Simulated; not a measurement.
System: wurtzite SiC, space group P6_3mc, 4 atoms in the cell, relaxed with r2SCAN; a = 3.075 Å, c = 5.048 Å (hexagonal axes). Starting point: PBE, norm-conserving set, no spin polarisation, no spin-orbit coupling, 6×6×4 k mesh, 1116 eV cutoff, fixed occupations. Many-body step: G0W0 with empty bands 155, screening cutoff 140 eV and frequency treatment contour deformation.

In PBE the smallest gap over these k points is 2.26 eV, with direct gaps of 3.97 eV at M, 4.79 eV at Γ and 6.10 eV at K.

### What does G0W0 give?

Over the k points that were corrected, the smallest gap goes from 2.26 eV in PBE (Γ to K) to 3.04 eV in G0W0 (Γ to K), a change of +0.78 eV (+35 %). Counted from the valence top, the lowest empty level moves by +0.88 eV at M, +1.09 eV at Γ and +0.78 eV at K; over the 12 points that were corrected the shifts run from +0.78 to +1.10 eV: a spread of 0.32 eV on a mean of 0.96 eV, so one scissor shift describes this level only roughly. The top filled level also moves against the valence top, by −0.27 eV at K. The quasiparticle weight (renormalisation factor) lies between 0.77 and 0.82 for the top filled and first empty levels.

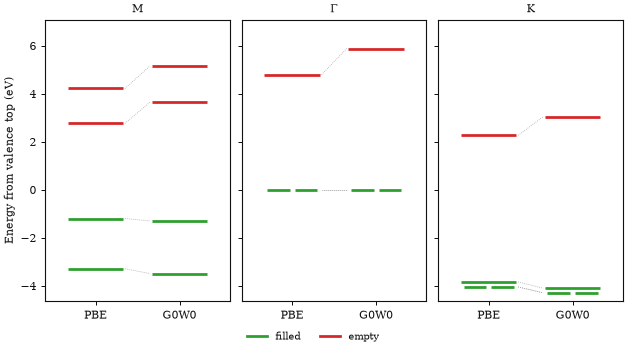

Levels at M, Γ and K in PBE and in G0W0, each set counted from its own valence top. Degenerate partners of corrected states are drawn at the same energy.

| k point | PBE direct gap (eV) | G0W0 direct gap (eV) |
| --- | --- | --- |
| M | 3.97 | 4.95 |
| Γ | 4.79 | 5.88 |
| K | 6.10 | 7.15 |

The k mesh is thin for GW. Bands, cutoffs and mesh are finite, so these values aren't at the basis limit.

The run behind this (4 atoms in its input) took 32 s of wall time on 4 threads of Intel Xeon 6975P-C (Granite Rapids), with a peak memory of 1 GiB. Command: `dft run input.yaml --threads 4 --pin off --max-ram 5529MiB --backend cpu --events-out ev --progress --plain --runs-dir out`. The host was shared, and the program was a development build.
